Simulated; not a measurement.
The input:

```
crystal:
  lattice:
    - [9.4716094029, 0.0, 0.0]
    - [-4.7358047015, 8.2026543577, 0.0]
    - [0.0, 0.0, 21.1452666289]
  atoms:
    - { symbol: S, position: [0.4444444444, 0.2222222222, 0.3783352624] }
    - { symbol: S, position: [0.4444444444, 0.5555555556, 0.3783352624] }
    - { symbol: S, position: [0.4444444444, 0.8888888889, 0.3783352624] }
    - { symbol: S, position: [0.7777777778, 0.2222222222, 0.3783352624] }
    - { symbol: S, position: [0.7777777778, 0.5555555556, 0.3783352624] }
    - { symbol: S, position: [0.7777777778, 0.8888888889, 0.3783352624] }
    - { symbol: S, position: [0.1111111111, 0.2222222222, 0.3783352624] }
    - { symbol: S, position: [0.1111111111, 0.5555555556, 0.3783352624] }
    - { symbol: S, position: [0.1111111111, 0.8888888889, 0.3783352624] }
    - { symbol: W, position: [0.2222560851, 0.1111242748, 0.4529627464] }
    - { symbol: W, position: [0.2221353008, 0.4444157445, 0.4529171003] }
    - { symbol: W, position: [0.2222590079, 0.7777830634, 0.4529674678] }
    - { symbol: W, position: [0.5555623187, 0.1111027282, 0.452966123] }
    - { symbol: W, position: [0.5556377673, 0.4443635385, 0.4529278781] }
    - { symbol: W, position: [0.5554687228, 0.7778467086, 0.4528742231] }
    - { symbol: W, position: [0.8889059727, 0.1113214532, 0.4528377578] }
    - { symbol: W, position: [0.8888285829, 0.4444236135, 0.4529197415] }
    - { symbol: W, position: [0.8889905681, 0.7776339539, 0.4528779463] }
    - { symbol: S, position: [0.4444891212, 0.2222448589, 0.5275756454] }
    - { symbol: S, position: [0.4447015668, 0.5556804595, 0.5273242551] }
    - { symbol: S, position: [0.4444763933, 0.8888704881, 0.5275919707] }
    - { symbol: S, position: [0.7778202878, 0.2222554028, 0.5275492309] }
    - { symbol: S, position: [0.7777965102, 0.5555492437, 0.5275628715] }
    - { symbol: S, position: [0.7781090202, 0.8890850666, 0.5271172545] }
    - { symbol: S, position: [0.1108010477, 0.2220507373, 0.5274397768] }
    - { symbol: S, position: [0.1109317537, 0.5554826125, 0.5274995982] }
    - { symbol: S, position: [0.1111008129, 0.888880327, 0.5275628112] }
basis:
  ecutwfc: 420
kpoints:
  mp_grid: { grid: [2, 2, 1] }
hamiltonian:
  xc: pbe
  dispersion: d3bj
scf:
  occupations: { method: gaussian, width: 0.05 }
output:
  forces: true
  eigenvalues: true
  write_density: true
  volumetric_format: npy
efield:
  axis: 3
  dipole_correction: true
  ramp_width: 0.04
```

Run as:
```bash
dft run input.yaml --threads 4 --pin off --max-ram 10240MiB --backend cpu --events-out ev --progress --plain --runs-dir out
```

What does the potential across the slab give for the band edges against vacuum?

From the vacuum level at the right face the ionisation potential is 5.68 eV and the electron affinity 3.75 eV; the left face gives the same. The slab's gap, their difference before rounding, is 1.93 eV. The two vacuum levels agree, so the slab has no net dipole along its normal. The outermost atoms are 3.2 Å apart, which leaves 18.0 Å of vacuum in a cell 21.1 Å high.

Spin-orbit coupling is left out, which matters for W.

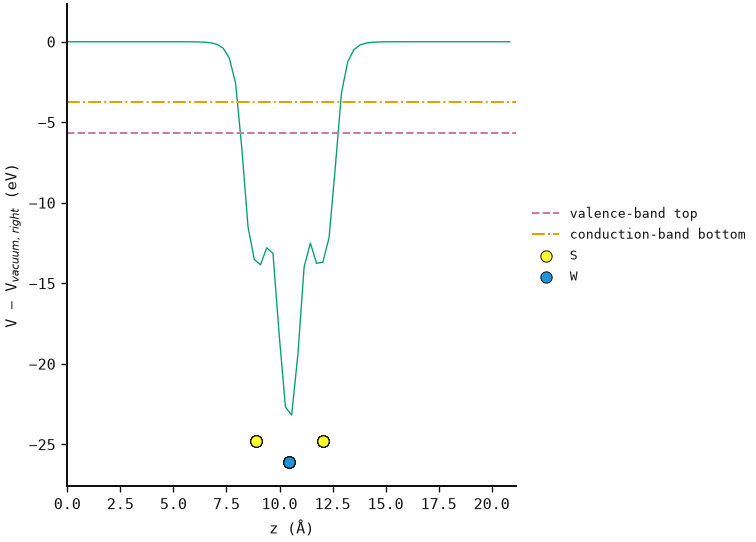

Plane-averaged electrostatic potential energy of an electron across the slab; circles at the bottom mark the heights of the atoms.

The PBE+D3(BJ) single point behind this (27 atoms in its input) needed 42 s of wall time on 4 threads of Intel Xeon at 2.5 GHz (Skylake/Cascade Lake), with a peak memory of 4.4 GiB. The host was shared, and the program was a development build.
